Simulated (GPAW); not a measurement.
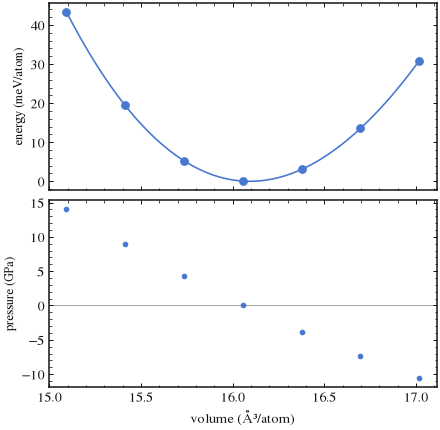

The figure shows the energy and pressure against volume for TiW, space group Cmmm (No. 65).

Cell as given: a = 2.761 Å, b = 2.761 Å, c = 4.468 Å, α = 90.00°, β = 90.00°, γ = 109.49°; 2 atoms.

Method: PAW DFT in plane waves, on a grid or in atomic orbitals, no spin polarisation; energies at scaled volumes of the given cell, shape and fractions fixed, counted from the fit's minimum, third-order Birch-Murnaghan fit (GPAW 26.7.0). Level: r2SCAN.

- k mesh: 8×8×5
- occupations: Fermi–Dirac
- smearing width: 0.05 eV
- potentials: GPAW PAW data sets (gpaw data 1.2.1)
- wave cutoff: 600 eV
- program settings: basis pw

The numbers behind the figure:

```
volume (Å³/atom)  energy (meV/atom)  pressure (GPa)
           15.09              43.42           14.08
           15.41              19.47            8.97
           15.73               5.24            4.30
           16.06               0.06            0.04
           16.38               3.06           -3.85
           16.70              13.52           -7.39
           17.02              30.83          -10.63
```

Limits of the calculation: the fit and the printed pressures may not fully agree, or the minimum may lie near the end of the range; the atomic fractions, and in a volume scan the shape, are frozen while scaling, which makes layered, chain and framework solids too stiff.

Timing: the r2SCAN equation of state behind this (2 atoms in its input) needed 11 min of wall time on one thread of Arm Neoverse V1. The host was shared, so the time is rough.
